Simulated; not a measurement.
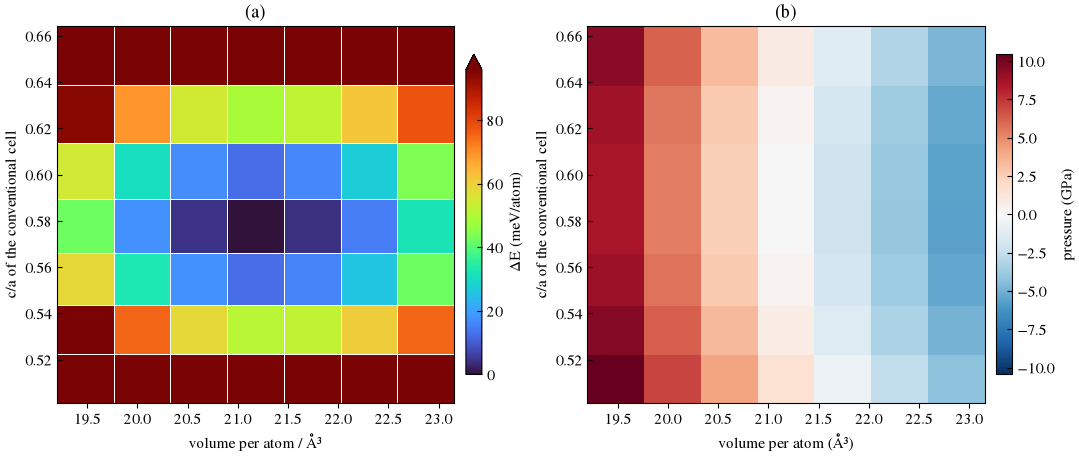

Si (I4/mmm, No. 139; 4 atoms in the cell). The energy is mapped over volume and the cell's shape. First axis: volume per atom. Second axis: c/a of the conventional cell. Nothing is relaxed (fractional coordinates fixed). The grid has 7 × 7 points. Points are written as (first, second). All energies are given in meV/atom relative to the lowest grid point. The band gap closes in part of the range. These are results of an electronic-structure code, DFT PBEsol, scalar-relativistic, plane waves, PAW, not measurements. Settings: cutoff 420 eV, k-mesh 12×12×12, gaussian smearing 0.03 eV, no spin polarisation.

Panel (a) is the energy; panel (b) is the computed pressure, in GPa.

In the figure: one coloured cell a grid point, one colour for all values above the top of the scale.

### How does the pressure vary over the map, and what is it at the lowest grid point?

It runs from −5.6 GPa at (22.87 Å³, 0.578) to 10.4 GPa at (19.48 Å³, 0.512). At the lowest grid point, (21.18 Å³, 0.578), it is 0.0 GPa. The pressure is minus the slope of the energy with volume, so it vanishes at the true minimum, which need not be a grid point.

| c/a of the conventional cell ↓, volume per atom → | 19.48 | 20.05 | 20.61 | 21.18 | 21.74 | 22.31 | 22.87 |
| --- | --- | --- | --- | --- | --- | --- | --- |
| 0.651 | 9.4 | 6.2 | 3.3 | 0.8 | −1.3 | −3.2 | −4.8 |
| 0.626 | 8.8 | 5.6 | 2.8 | 0.3 | −1.8 | −3.7 | −5.3 |
| 0.601 | 8.6 | 5.3 | 2.5 | 0.0 | −2.1 | −4.0 | −5.6 |
| 0.578 | 8.6 | 5.3 | 2.5 | 0.0 | −2.2 | −4.0 | −5.6 |
| 0.555 | 8.9 | 5.7 | 2.8 | 0.3 | −1.9 | −3.8 | −5.4 |
| 0.533 | 9.6 | 6.2 | 3.4 | 0.8 | −1.4 | −3.3 | −5.0 |
| 0.512 | 10.4 | 7.1 | 4.2 | 1.6 | −0.6 | −2.6 | −4.3 |

PAW datasets: the set soft_1.

Run time: the run behind this (4 atoms in its input) needed 10 min of wall time on one thread of Intel Xeon Platinum 8375C (Ice Lake). Command: `dft run input.yaml --threads 1 --pin off --max-ram 2048MiB --backend cpu --events-out ev --progress --plain --runs-dir out`. The host was shared with other jobs. The program was a development build.
